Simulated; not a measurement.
# Ba2S3: what the electrons do

Space group I4_1md. The cell comes from a database of computed structures, not from a measurement.

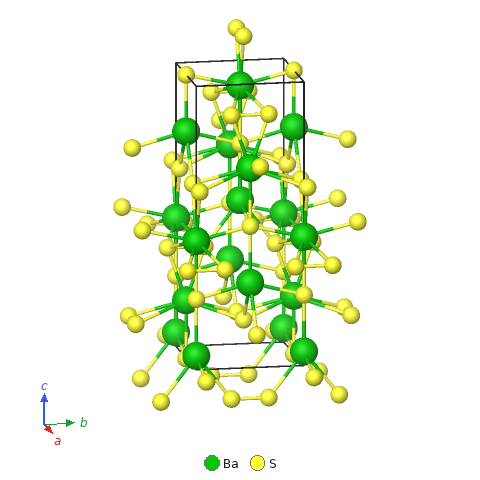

The conventional cell.

Input file:

```
crystal:
  lattice:
    - [0.0, -6.094602, 0.0]
    - [6.094602, 0.0, 0.0]
    - [-3.047301, 3.047301, 8.075528]
  atoms:
    - { symbol: Ba, position: [0.704421, 0.704421, 0.408842] }
    - { symbol: Ba, position: [0.454421, 0.954421, 0.908842] }
    - { symbol: Ba, position: [0.299545, 0.299545, 0.59909] }
    - { symbol: Ba, position: [0.049545, 0.549545, 0.09909] }
    - { symbol: S, position: [0.8920435, 0.719027, 0.784087] }
    - { symbol: S, position: [0.81506, 0.1420435, 0.284087] }
    - { symbol: S, position: [0.469027, 0.1420435, 0.284087] }
    - { symbol: S, position: [0.8920435, 0.06506, 0.784087] }
    - { symbol: S, position: [0.249147, 0.749147, 0.498294] }
    - { symbol: S, position: [0.499147, 0.499147, 0.998294] }
basis:
  ecutwfc: 420
  fft_grid_basis: typed
kpoints:
  mp_grid: { grid: [6, 6, 6] }
hamiltonian:
  xc: pbe
  pseudopotentials: { kind: paw }
scf:
  occupations: { method: gaussian, width: 0.05 }
output:
  forces: true
  stress: true
  eigenvalues: true
  bader: true
  write_density: true
  volumetric_format: npy
  elf: true
```

Command:

```sh
dft run input.yaml --threads 2 --pin off --max-ram 4096MiB --backend cpu --events-out ev --progress --plain --runs-dir out
```

The picture shows the conventional cell (a = 6.09 Å, b = 6.09 Å, c = 16.15 Å, α = 90.00°, β = 90.00°, γ = 90.00°).

Method: DFT PBE, scalar-relativistic, plane waves, PAW.

Core electrons are frozen (PAW), so the maps are meaningful between the atoms, not at the nuclei.

## 1. Bonding charge

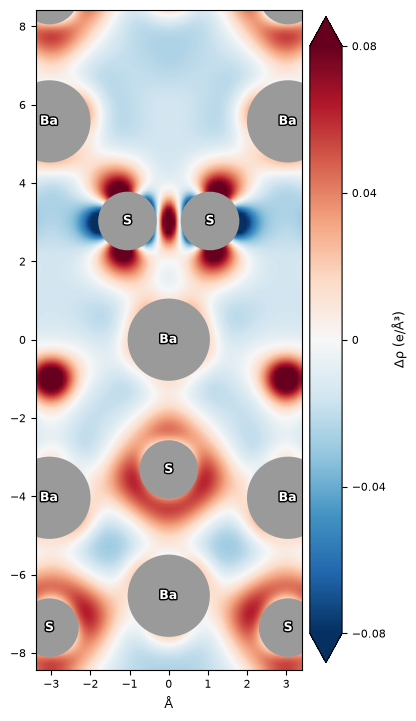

Density of the crystal less the sum of free-atom densities: a map on the (010) plane of the conventional cell, with grey discs over the atomic cores. Cores are masked to 1.0 Å (Ba) and 0.7 Å (S).

Q: Where does charge go when the atoms form this crystal?

A: S–S (2.11 Å): Δρ is +0.11 e/Å³ at the midpoint, where it peaks: a build-up of bond charge.
- Ba–S (3.13 Å): Δρ is +0.03 e/Å³ at the midpoint.
- Over the whole cell, outside the masked cores, the largest gain lies in the shortest S–S contact, between the masked cores, and the largest loss lies at the edge of the masked core of S.
- The rearranged charge, half the integral of |Δρ|, is about 0.26 e an atom.
- Bader charges: Ba +1.43 and S −1.38 to −0.74 e.

## 2. One group of states

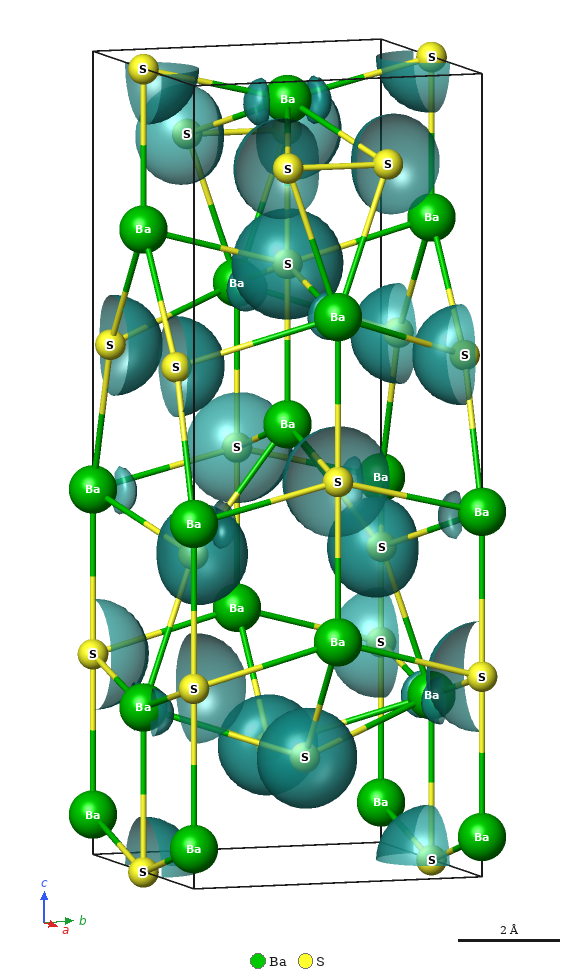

Density of the Kohn–Sham states from −10.6 to −9.6 eV about the valence-band maximum (a separate group of bands), scaled to one electron a cell: teal surface at 0.01 1/Å³, in the conventional cell seen slightly off an axis.

Q: Which atoms and orbitals make up these states?

A: Projected on a minimal set of atomic orbitals (Löwdin), they are S 3s (80 %) and Ba 5p (15 %).
- In space (atomic cells sized by Bader volumes) the density divides as S about 85 % and Ba about 15 %.
- It nearly vanishes midway along the shortest S–S contact.
- The group holds 8 electrons when full, in the cell of the calculation (10 atoms).

## 3. Another level of theory

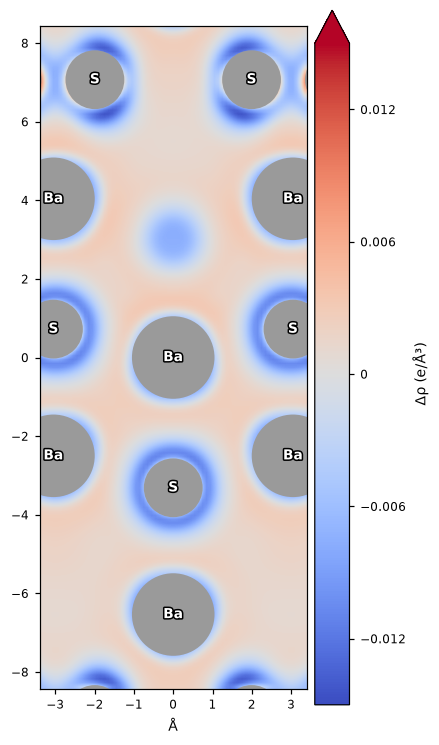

Ba2S3: difference of two self-consistent densities at the same geometry, ρ(LDA) − ρ(PBE), on the (100) plane of the conventional cell. Grey discs cover the cores, where the PAW densities can't be compared. Cores are masked to 1.0 Å (Ba) and 0.7 Å (S).

Both runs: unnamed code, scalar-relativistic, plane waves and PAW, same cutoff, k-points and PAW files (made with PBE).

Q: What differs between the two levels of theory?

A: Against PBE, and outside the masked cores, the largest gain lies at the edge of the masked core of S, and the largest loss, 0.014 e/Å³, lies 0.9 Å from a sulfur nucleus. Bader charges are Ba +1.43 and S −1.38 to −0.74 e with PBE and Ba +1.39 and S −1.35 to −0.72 e with LDA. At this volume the pressure is −1 GPa with PBE and −4 GPa with LDA. The gap on the mesh is 1.61 eV with PBE and 1.43 eV with LDA.

## 4. Doping

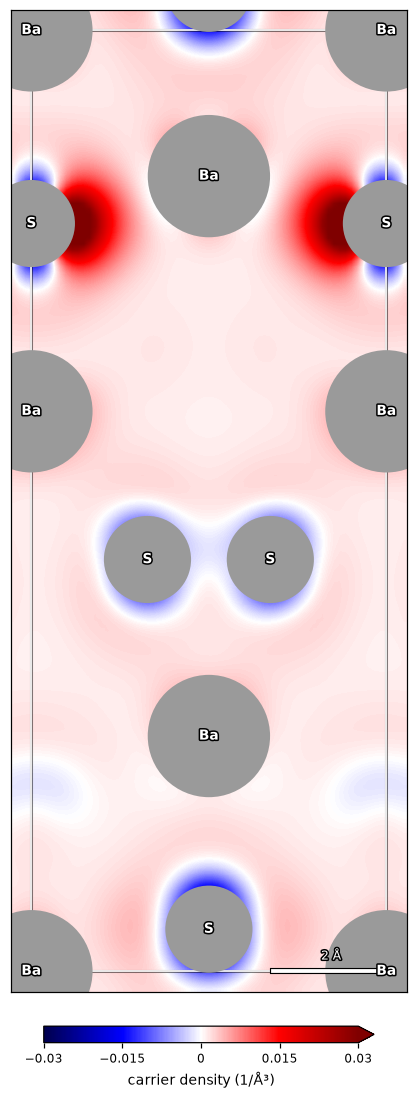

Where the hole sits when 0.5 electron is taken from the 10-atom cell of the calculation (uniform compensating background, atoms fixed); the change of density for each carrier, counted positive where the carrier is: a map on the (100) plane of the conventional cell, with grey discs over the atomic cores. Cores are masked to 1.0 Å (Ba) and 0.7 Å (S).

Q: Where does the doped charge go?

A: Summed over atomic cells sized by the Bader volumes, the hole divides as S about 75 % and Ba about 25 %; the most favoured element is S, which fills 65 % of the volume. Over the whole cell, outside the cores, it is densest at the edge of the masked core of S. The counter-flow of charge adds up to under 0.1 e for each carrier. These are shares of the net change, screening included; the states that take the carrier can be more concentrated.

## 5. Moving an atom

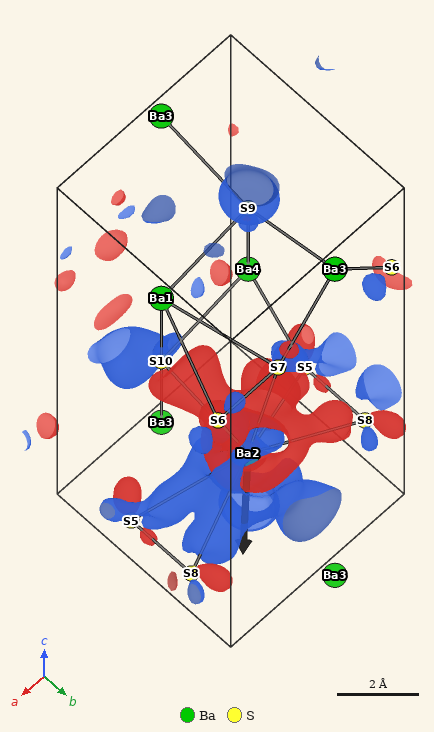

Ba2 was moved by 0.05 Å roughly along [1 1 −1] in the axes of the cell drawn (arrow, not to scale). Change of the density less the rigid motion of the neutral atom's own density: blue surfaces at +0.0006 and red ones at −0.0006 e/Å³, in the cell of the calculation (origin moved) seen along [111].

Q: How do the electrons respond beyond following the atom?

A: About 0.04 e is rearranged in the cell. Outside the cores the largest gain, 0.004 e/Å³, lies 1.2 Å from a barium nucleus, and the largest loss, 0.003 e/Å³, lies 1.3 Å from a barium nucleus.

Q: What restoring force does the calculation give for this move?

A: The force on it changes by 0.18 eV/Å along the move, against it: a stiffness of about 3.7 eV/Å² for this sublattice shift.

## 6. Putting it together

Charge passes from Ba (Pauling electronegativity 0.89) to S (2.58), the direction that the scale predicts; the Bader charges fall short of whole formal charges, as they usually do. The hole favours S (75 % of it on 65 % of the volume), in line with the top of the valence band, which is mainly S 3p. A carrier enters the states at the band edge, and screening then spreads part of it over the cell. LDA leaves less charge on S than PBE does, so the crystal comes out less ionic. LDA binds more tightly than PBE and wants a smaller cell, which shows in its lower pressure at this volume.

Timing: 5 timed runs behind this (inputs of 10 atoms) took 42 s to 3 min of wall time each (median 80 s), on 2 threads of Arm Neoverse N1. The hosts were shared, so the times are rough. The program was a development build.
